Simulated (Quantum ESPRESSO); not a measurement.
# Single-point calculation of BN (part 2 of 2)

Continued. System: BN (P6₃/mmc, 4 atoms in the cell). Method: Kohn-Sham DFT of a periodic cell, r2SCAN, SG15 PBE 1.2, no spin polarisation (Quantum ESPRESSO 7.5); cutoff 1197.3 eV, 8×8×2 k-mesh, fermi-dirac of 0.05 eV. The structure derives from an entry of the Crystallography Open Database. The volume is scaled by 1.06.

Geometry of the input (Å; fractional positions):
```
2.5472  0.0000  0.0000
-1.2736  2.2060  0.0000
0.0000  0.0000  6.7658
N  0.6667  0.3333  0.2500
N  0.3333  0.6667  0.7500
B  0.6667  0.3333  0.7500
B  0.3333  0.6667  0.2500
```

The program's output, continued:
```
          k = 0.0000 0.4330-0.1882 (  3586 PWs)   bands (ev):

   -12.1802 -12.1801  -3.9050  -3.9050   0.0894   0.0894   2.0589   2.0589
    10.7100  10.7100  14.0330  14.0330  17.0412  17.0412

          k = 0.0000-0.5774 0.0000 (  3604 PWs)   bands (ev):

   -11.5211 -11.4546  -5.1411  -5.0740  -0.2612  -0.1994   2.6352   3.5655
     8.8335  10.1592  13.6336  14.0120  17.0146  18.1214

          k = 0.0000-0.5774-0.1882 (  3572 PWs)   bands (ev):

   -11.4878 -11.4877  -5.1126  -5.1126  -0.2305  -0.2305   3.1180   3.1180
     9.2685   9.2685  13.9839  13.9840  17.9475  17.9475

          k = 0.1250 0.0722 0.0000 (  3573 PWs)   bands (ev):

   -14.3193 -14.0772  -1.6383   0.3457   1.3219   1.3521   2.0191   2.0624
    10.0155  14.4084  15.3788  15.8526  16.5291  17.0955

          k = 0.1250 0.0722-0.1882 (  3572 PWs)   bands (ev):

   -14.2013 -14.2013  -0.7613  -0.7612   1.3465   1.3466   2.0406   2.0407
    12.1612  12.1612  15.6890  15.6890  16.8035  16.8035

          k = 0.1250 0.2165 0.0000 (  3587 PWs)   bands (ev):

   -13.7340 -13.5103  -0.8223  -0.3633  -0.3488   0.9485   0.9956   1.0667
    10.9894  13.7418  14.6750  16.0744  16.1846  16.9902

          k = 0.1250 0.2165-0.1882 (  3558 PWs)   bands (ev):

   -13.6247 -13.6247  -0.4111  -0.4111   0.0835   0.0835   0.9736   0.9736
    12.6144  12.6145  15.5215  15.5215  16.2721  16.2722

          k = 0.1250 0.3608 0.0000 (  3569 PWs)   bands (ev):

   -12.6790 -12.4974  -2.7256  -2.6731  -0.3310  -0.2695   0.7035   2.3490
    11.8071  12.2417  12.6683  15.7192  16.6949  18.8090

          k = 0.1250 0.3608-0.1882 (  3564 PWs)   bands (ev):

   -12.5898 -12.5898  -2.7050  -2.7050  -0.3028  -0.3028   1.4708   1.4708
    11.7271  11.7272  15.0393  15.0393  16.8593  16.8593

          k = 0.1250 0.5052 0.0000 (  3564 PWs)   bands (ev):

   -11.5905 -11.4930  -4.6415  -4.5690  -1.0341  -0.9643   2.4730   3.5577
     9.4006  10.4165  14.4405  15.3647  16.9423  18.0870

          k = 0.1250 0.5052-0.1882 (  3590 PWs)   bands (ev):

   -11.5420 -11.5420  -4.6097  -4.6097  -1.0008  -1.0007   3.0193   3.0194
     9.7154   9.7154  15.2394  15.2394  17.4766  17.4766

          k = 0.1250-0.5052 0.0000 (  3564 PWs)   bands (ev):

   -11.5905 -11.4930  -4.6415  -4.5690  -1.0341  -0.9643   2.4730   3.5577
     9.4006  10.4165  14.4405  15.3647  16.9423  18.0870

          k = 0.1250-0.5052-0.1882 (  3590 PWs)   bands (ev):

   -11.5420 -11.5420  -4.6097  -4.6097  -1.0008  -1.0007   3.0193   3.0194
     9.7154   9.7154  15.2394  15.2394  17.4766  17.4766

          k = 0.1250-0.3608 0.0000 (  3569 PWs)   bands (ev):

   -12.6790 -12.4974  -2.7256  -2.6731  -0.3310  -0.2695   0.7035   2.3490
    11.8071  12.2417  12.6683  15.7192  16.6949  18.8096

          k = 0.1250-0.3608-0.1882 (  3564 PWs)   bands (ev):

   -12.5898 -12.5898  -2.7050  -2.7050  -0.3028  -0.3028   1.4708   1.4708
    11.7271  11.7272  15.0393  15.0393  16.8593  16.8593

          k = 0.1250-0.2165 0.0000 (  3587 PWs)   bands (ev):

   -13.7340 -13.5103  -0.8223  -0.3633  -0.3488   0.9485   0.9956   1.0667
    10.9894  13.7418  14.6750  16.0744  16.1845  16.9901

          k = 0.1250-0.2165-0.1882 (  3558 PWs)   bands (ev):

   -13.6247 -13.6247  -0.4111  -0.4111   0.0835   0.0835   0.9736   0.9736
    12.6144  12.6145  15.5215  15.5215  16.2721  16.2721

          k = 0.1250-0.0722 0.0000 (  3573 PWs)   bands (ev):

   -14.3193 -14.0772  -1.6383   0.3457   1.3219   1.3521   2.0191   2.0624
    10.0155  14.4084  15.3788  15.8526  16.5291  17.0968

          k = 0.1250-0.0722-0.1882 (  3572 PWs)   bands (ev):

   -14.2013 -14.2013  -0.7613  -0.7612   1.3466   1.3466   2.0406   2.0407
    12.1612  12.1612  15.6890  15.6890  16.8035  16.8035

          k = 0.2500 0.1443 0.0000 (  3572 PWs)   bands (ev):

   -13.4559 -13.2421  -1.3400  -1.2854  -0.4277   0.9343   0.9881   1.4070
    11.3340  13.2042  13.8584  14.7011  15.6582  19.2325

          k = 0.2500 0.1443-0.1882 (  3556 PWs)   bands (ev):

   -13.3513 -13.3513  -1.3264  -1.3264   0.4171   0.4171   0.9611   0.9611
    12.4950  12.4951  14.5717  14.5717  16.3178  16.3178

          k = 0.2500 0.2887 0.0000 (  3569 PWs)   bands (ev):

   -12.6790 -12.4974  -2.7256  -2.6731  -0.3310  -0.2695   0.7035   2.3490
    11.8071  12.2417  12.6683  15.7192  16.6949  18.8092

          k = 0.2500 0.2887-0.1882 (  3564 PWs)   bands (ev):

   -12.5898 -12.5898  -2.7050  -2.7050  -0.3028  -0.3028   1.4708   1.4708
    11.7271  11.7272  15.0393  15.0393  16.8593  16.8593

          k = 0.2500 0.4330 0.0000 (  3577 PWs)   bands (ev):

   -11.6526 -11.5342  -3.8179  -3.7917  -2.0685  -2.0097   2.3335   3.5352
    10.1558  10.6057  14.8203  16.7166  17.9565  18.0445

          k = 0.2500 0.4330-0.1882 (  3592 PWs)   bands (ev):

   -11.5940 -11.5939  -3.8078  -3.8077  -2.0426  -2.0426   2.9269   2.9269
    10.2160  10.2161  16.4066  16.4066  17.8861  17.8862

          k = 0.2500 0.5774 0.0000 (  3583 PWs)   bands (ev):

   -11.0712 -11.0341  -4.3798  -4.2929  -2.8049  -2.7347   3.5026   3.9953
     9.2802   9.7357  15.6972  16.7557  17.6280  17.8801

          k = 0.2500 0.5774-0.1882 (  3594 PWs)   bands (ev):

   -11.0524 -11.0524  -4.3392  -4.3391  -2.7735  -2.7735   3.8008   3.8008
     9.3123   9.3124  16.6587  16.6588  17.6943  17.6944

          k = 0.2500-0.4330 0.0000 (  3577 PWs)   bands (ev):

   -11.6526 -11.5342  -3.8179  -3.7917  -2.0685  -2.0097   2.3335   3.5352
    10.1558  10.6057  14.8203  16.7166  17.9565  18.0444

          k = 0.2500-0.4330-0.1882 (  3592 PWs)   bands (ev):

   -11.5940 -11.5939  -3.8078  -3.8077  -2.0426  -2.0426   2.9269   2.9269
    10.2160  10.2161  16.4066  16.4066  17.8861  17.8861

          k = 0.2500-0.2887 0.0000 (  3569 PWs)   bands (ev):

   -12.6790 -12.4974  -2.7256  -2.6731  -0.3310  -0.2695   0.7035   2.3490
    11.8071  12.2417  12.6683  15.7192  16.6949  18.8099

          k = 0.2500-0.2887-0.1882 (  3564 PWs)   bands (ev):

   -12.5898 -12.5898  -2.7050  -2.7050  -0.3028  -0.3028   1.4708   1.4708
    11.7271  11.7272  15.0393  15.0393  16.8593  16.8593

          k = 0.2500-0.1443 0.0000 (  3572 PWs)   bands (ev):

   -13.4559 -13.2421  -1.3400  -1.2854  -0.4277   0.9343   0.9881   1.4070
    11.3340  13.2042  13.8584  14.7011  15.6582  19.2325

          k = 0.2500-0.1443-0.1882 (  3556 PWs)   bands (ev):

   -13.3513 -13.3513  -1.3264  -1.3264   0.4171   0.4171   0.9611   0.9611
    12.4950  12.4951  14.5717  14.5717  16.3178  16.3178

          k = 0.2500-0.0000 0.0000 (  3587 PWs)   bands (ev):

   -13.7340 -13.5103  -0.8223  -0.3633  -0.3488   0.9485   0.9956   1.0667
    10.9894  13.7418  14.6750  16.0744  16.1846  16.9901

          k = 0.2500-0.0000-0.1882 (  3558 PWs)   bands (ev):

   -13.6247 -13.6247  -0.4111  -0.4111   0.0835   0.0835   0.9736   0.9736
    12.6144  12.6145  15.5215  15.5215  16.2721  16.2722

          k = 0.3750 0.2165 0.0000 (  3590 PWs)   bands (ev):

   -12.2561 -12.1021  -3.9387  -3.8616   0.0596   0.1195   1.3605   2.8374
    10.4289  11.4401  12.9231  14.1944  15.8364  19.6651

          k = 0.3750 0.2165-0.1882 (  3586 PWs)   bands (ev):

   -12.1802 -12.1801  -3.9050  -3.9050   0.0894   0.0894   2.0589   2.0589
    10.7100  10.7100  14.0330  14.0330  17.0412  17.0412

          k = 0.3750 0.3608 0.0000 (  3564 PWs)   bands (ev):

   -11.5905 -11.4930  -4.6415  -4.5690  -1.0341  -0.9643   2.4730   3.5577
     9.4006  10.4165  14.4405  15.3647  16.9423  18.0870

          k = 0.3750 0.3608-0.1882 (  3590 PWs)   bands (ev):

   -11.5420 -11.5420  -4.6097  -4.6097  -1.0008  -1.0007   3.0193   3.0194
     9.7154   9.7154  15.2394  15.2394  17.4766  17.4766

          k = 0.3750 0.5052 0.0000 (  3583 PWs)   bands (ev):

   -11.0712 -11.0341  -4.3798  -4.2929  -2.8049  -2.7347   3.5026   3.9953
     9.2802   9.7357  15.6972  16.7557  17.6280  17.8801

          k = 0.3750 0.5052-0.1882 (  3594 PWs)   bands (ev):

   -11.0524 -11.0524  -4.3392  -4.3391  -2.7735  -2.7735   3.8008   3.8008
     9.3123   9.3124  16.6587  16.6588  17.6943  17.6944

          k = 0.3750 0.6495 0.0000 (  3583 PWs)   bands (ev):

   -11.0712 -11.0341  -4.3798  -4.2929  -2.8049  -2.7347   3.5026   3.9953
     9.2802   9.7357  15.6972  16.7557  17.6280  17.8801

          k = 0.3750 0.6495-0.1882 (  3594 PWs)   bands (ev):

   -11.0524 -11.0524  -4.3392  -4.3391  -2.7735  -2.7735   3.8008   3.8008
     9.3123   9.3124  16.6587  16.6588  17.6943  17.6944

          k = 0.3750-0.3608 0.0000 (  3564 PWs)   bands (ev):

   -11.5905 -11.4930  -4.6415  -4.5690  -1.0341  -0.9643   2.4730   3.5577
     9.4006  10.4165  14.4405  15.3647  16.9423  18.0870

          k = 0.3750-0.3608-0.1882 (  3590 PWs)   bands (ev):

   -11.5420 -11.5420  -4.6097  -4.6097  -1.0008  -1.0007   3.0193   3.0194
     9.7154   9.7154  15.2394  15.2394  17.4766  17.4766

          k = 0.3750-0.2165 0.0000 (  3590 PWs)   bands (ev):

   -12.2561 -12.1021  -3.9387  -3.8616   0.0596   0.1195   1.3605   2.8374
    10.4289  11.4401  12.9232  14.1944  15.8364  19.6651

          k = 0.3750-0.2165-0.1882 (  3586 PWs)   bands (ev):

   -12.1802 -12.1801  -3.9050  -3.9050   0.0894   0.0894   2.0589   2.0589
    10.7100  10.7100  14.0330  14.0330  17.0412  17.0412

          k = 0.3750-0.0722 0.0000 (  3569 PWs)   bands (ev):

   -12.6790 -12.4974  -2.7256  -2.6731  -0.3310  -0.2695   0.7035   2.3490
    11.8071  12.2417  12.6683  15.7192  16.6949  18.8090

          k = 0.3750-0.0722-0.1882 (  3564 PWs)   bands (ev):

   -12.5898 -12.5898  -2.7050  -2.7050  -0.3028  -0.3028   1.4708   1.4708
    11.7271  11.7272  15.0393  15.0393  16.8593  16.8593

          k = 0.3750 0.0722 0.0000 (  3569 PWs)   bands (ev):

   -12.6790 -12.4974  -2.7256  -2.6731  -0.3310  -0.2695   0.7035   2.3490
    11.8071  12.2417  12.6683  15.7192  16.6949  18.8097

          k = 0.3750 0.0722-0.1882 (  3564 PWs)   bands (ev):

   -12.5898 -12.5898  -2.7050  -2.7050  -0.3028  -0.3028   1.4708   1.4708
    11.7271  11.7272  15.0393  15.0393  16.8593  16.8593

          k =-0.5000-0.2887 0.0000 (  3604 PWs)   bands (ev):

   -11.5211 -11.4546  -5.1411  -5.0740  -0.2612  -0.1994   2.6352   3.5655
     8.8335  10.1592  13.6336  14.0120  17.0146  18.1214

          k =-0.5000-0.2887-0.1882 (  3572 PWs)   bands (ev):

   -11.4878 -11.4877  -5.1127  -5.1126  -0.2305  -0.2305   3.1180   3.1180
     9.2685   9.2685  13.9839  13.9840  17.9475  17.9475

          k =-0.5000-0.1443 0.0000 (  3564 PWs)   bands (ev):

   -11.5905 -11.4930  -4.6415  -4.5690  -1.0341  -0.9643   2.4730   3.5577
     9.4006  10.4165  14.4405  15.3647  16.9423  18.0870

          k =-0.5000-0.1443-0.1882 (  3590 PWs)   bands (ev):

   -11.5420 -11.5420  -4.6097  -4.6097  -1.0008  -1.0007   3.0193   3.0194
     9.7154   9.7154  15.2394  15.2394  17.4766  17.4766

          k =-0.5000 0.0000 0.0000 (  3577 PWs)   bands (ev):

   -11.6526 -11.5342  -3.8179  -3.7917  -2.0685  -2.0097   2.3335   3.5352
    10.1558  10.6057  14.8203  16.7166  17.9565  18.0444

          k =-0.5000 0.0000-0.1882 (  3592 PWs)   bands (ev):

   -11.5940 -11.5939  -3.8078  -3.8077  -2.0426  -2.0426   2.9269   2.9269
    10.2160  10.2161  16.4066  16.4066  17.8861  17.8861

          k =-0.5000 0.1443 0.0000 (  3564 PWs)   bands (ev):

   -11.5905 -11.4930  -4.6415  -4.5690  -1.0341  -0.9643   2.4730   3.5577
     9.4006  10.4165  14.4405  15.3647  16.9423  18.0870

          k =-0.5000 0.1443-0.1882 (  3590 PWs)   bands (ev):

   -11.5420 -11.5420  -4.6097  -4.6097  -1.0008  -1.0007   3.0193   3.0194
     9.7154   9.7154  15.2394  15.2394  17.4766  17.4766

          k =-0.5000-0.8660 0.0000 (  3604 PWs)   bands (ev):

   -11.5211 -11.4546  -5.1411  -5.0740  -0.2612  -0.1994   2.6352   3.5655
     8.8335  10.1592  13.6336  14.0120  17.0146  18.1214

          k =-0.5000-0.8660-0.1882 (  3572 PWs)   bands (ev):

   -11.4878 -11.4877  -5.1126  -5.1126  -0.2305  -0.2305   3.1180   3.1180
     9.2685   9.2685  13.9839  13.9840  17.9475  17.9475

     the Fermi energy is     6.9322 ev

!    total energy              =     -51.48371407 Ry
     estimated scf accuracy    <          6.9E-09 Ry
     smearing contrib. (-TS)   =       0.00000000 Ry
     internal energy E=F+TS    =     -51.48371407 Ry

     The total energy is F=E-TS. E is the sum of the following terms:
     one-electron contribution =     -17.48744008 Ry
     hartree contribution      =      16.66765315 Ry
     xc contribution           =     -14.62645747 Ry
     ewald contribution        =     -36.03746966 Ry

     convergence has been achieved in  10 iterations

     Computing stress (Cartesian axis) and pressure

          total   stress  (Ry/bohr**3)                   (kbar)     P=     -131.54
  -0.00135409  -0.00000000  -0.00000000         -199.19       -0.00       -0.00
  -0.00000000  -0.00135408   0.00000000           -0.00     -199.19        0.00
  -0.00000000   0.00000000   0.00002567           -0.00        0.00        3.78

=------------------------------------------------------------------------------=
   JOB DONE.
=------------------------------------------------------------------------------=
```

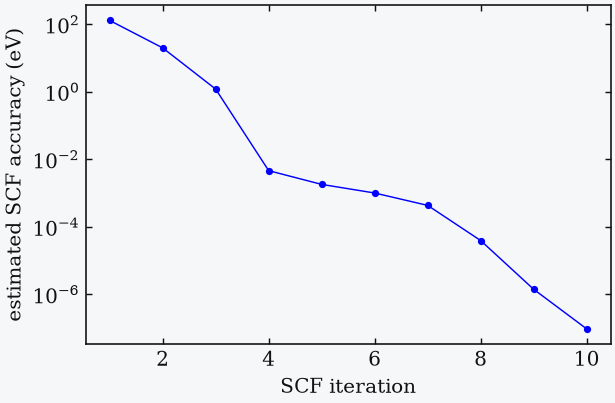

Figure 1. Convergence of the self-consistent field: estimated SCF accuracy against the iteration. The field takes 10 iterations in all.

The r2SCAN single point behind this (4 atoms in its input) took 62 s of wall time on 4 MPI ranks of AMD EPYC 7R43 (Zen 3). Launch command: `OMP_NUM_THREADS=1 mpirun -n 4 pw.x -nk 2 -in pw.in > pw.out`. The host was shared, so the time is rough.
